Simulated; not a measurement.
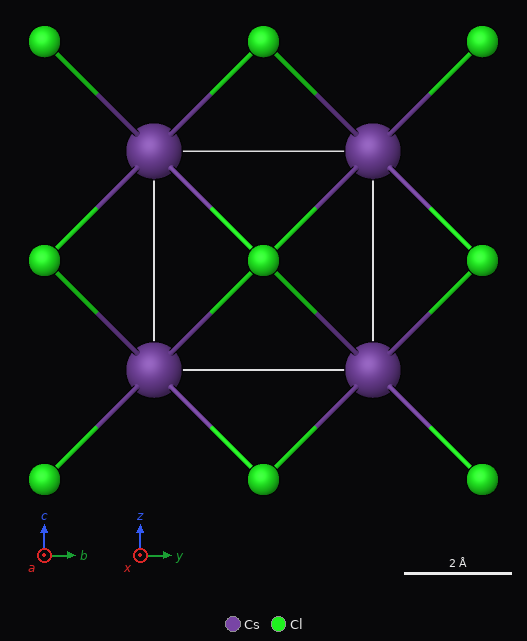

Energy scan for solid CsCl (Pm-3m), in which the cell is strained equally along x and y and separately along z, with the atoms kept at their fractional coordinates. x, y and z are the Cartesian axes of the input. The picture shows the reference cell. A ball-and-stick model of the cell of the calculation, seen along the a axis.

Theory: DFT r2SCAN, scalar-relativistic, plane waves, PAW. (plane-wave cutoff 500 eV; k-point mesh 6 × 6 × 6; occupations gaussian; smearing width 0.05 eV; no spin polarisation). Energies (free energies at the smearing named) are counted from the cell as listed in its source, which wasn't relaxed.

```
CELL_PARAMETERS angstrom
4.12300 0.00000 0.00000
0.00000 4.12300 0.00000
0.00000 0.00000 4.12300
ATOMIC_POSITIONS crystal
Cs 0.00000 0.00000 0.00000
Cl 0.50000 0.50000 0.50000
```

> What energies does the calculation give on a grid with rows −0.050, −0.025, 0.000, 0.025, 0.050 and columns −0.050, −0.025, 0.000, 0.025, 0.050 (strain along x and y; strain along z)?

Rows: strain along x and y; columns: strain along z; values in meV/atom.

```csv
,−0.050,−0.025,0.000,0.025,0.050
−0.050,66.8,47.6,35.4,29.6,29.6
−0.025,31.1,17.2,9.7,7.9,11.4
0.000,14.1,4.0,0.0,1.2,7.2
0.025,12.4,5.2,3.6,6.8,14.4
0.050,23.4,18.1,18.0,22.6,31.1
```

In pairs of (strain along x and y; strain along z): the lowest computed point lies at (0.000, 0.000) (0.0 meV/atom), the highest at (−0.050, −0.050) (66.8 meV/atom). The valley is tilted: raising the in-plane strain is made harder by raising the strain along z (cross term 0.32 of the geometric mean of the two curvatures). Over the ranges scanned the energy rises more along the first axis, the in-plane strain. The pressure runs from −1.7 GPa at (0.050, 0.050) to 4.7 GPa at (−0.050, −0.050).

Timing: 25 of the runs behind this (r2SCAN single point; inputs of 2 atoms) needed 2.1 to 4 s of wall time each (median 3.5 s), on one thread of Arm Neoverse V1 (where recorded). Launch command of the longest: `dft run input.yaml --threads 1 --pin off --max-ram 2560MiB --backend cpu --events-out ev --progress --plain --runs-dir out`. Some hosts were shared with other jobs. The program was a development build.
